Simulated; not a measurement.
System: MoS$_{2}$.

Input file:

```
crystal:
  lattice:
    - [3.1709589632, 0.030441206, 0.0]
    - [-1.5591166238, 2.7309104134, 0.0]
    - [0.0, 0.0, 6.8100136477]
  atoms:
    - { symbol: Mo, position: [-0.0011433695, 5.78866e-05, 0.0] }
    - { symbol: S, position: [0.3339050181, 0.6666377234, 0.2285226955] }
    - { symbol: S, position: [0.3339050181, 0.6666377234, 0.7714773045] }
kpoints:
  mp_grid: { grid: [12, 12, 4] }
  band_path:
    path:
      - [0.0, 0.0, 0.0]
      - [0.5, 0.0, 0.0]
      - [0.3333333333, 0.3333333333, 0.0]
      - [0.0, 0.0, 0.5]
      - [0.5, 0.0, 0.5]
      - [0.3333333333, 0.3333333333, 0.5]
      - [0.333333, 0.328125, 0.0]
    npoints: 1
hamiltonian:
  xc: pbe
scf:
  occupations: { method: fermi_dirac, width: 0.02 }
  n_extra_bands: 4
output:
  forces: true
  stress: true
  eigenvalues: true
  write_density: true
  write_potential: true
  elf: true
  volumetric_format: npy
```

Command:

```sh
dft run input.yaml --threads 4 --pin off --max-ram 4608MiB --backend cpu --events-out ev --progress --plain --runs-dir out
```

Below, planes, directions and counts refer to the conventional cell (a = 3.14 Å, b = 6.81 Å, c = 3.17 Å, α = 90.00°, β = 119.17°, γ = 90.00°).

Space group Pm; a cell that goes back to a database of computed crystals (as listed there, or changed since), not necessarily the ambient phase; started from the database structure prototype, which need not be the ambient phase; changed on purpose from its base cell (shear xy strain +1.9%); computed pressure about 2 GPa in this cell; computed without spin polarisation.

Method: DFT, PBE, plane waves, PAW.

Q: What can the converged valence pseudo-density and electron localisation function tell about the bonding?

A: Mo–S (2.40 Å): ρ is about 0.62 e/Å³ halfway; the ELF peaks at about 0.85 in the valence shell of S, 0.8 Å from its nucleus, and is about 0.45 at the midpoint.

Q: Does the calculation make it a metal, or give it a gap?

A: It is gapped, with a Kohn–Sham gap of 1.3 eV on the k-point mesh, an upper bound to the gap of this method.

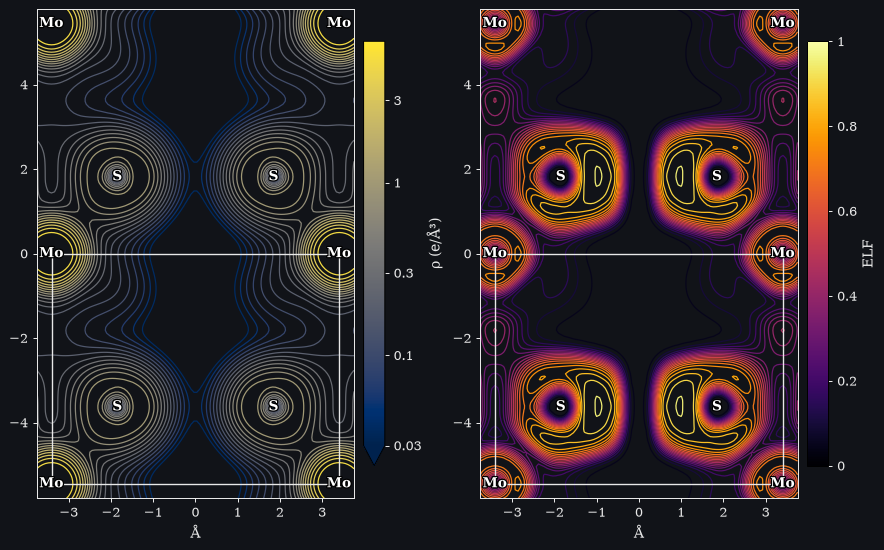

Computed valence pseudo-density and electron localisation function on the (101) plane of the conventional cell, in this order. 

Run time: the PBE single point behind this (3 atoms in its input) took 3.5 s (wall time) on 4 threads of Intel Xeon 6975P-C (Granite Rapids), with a peak memory of 0.57 GiB. The host was shared with other jobs. The program was a development build.
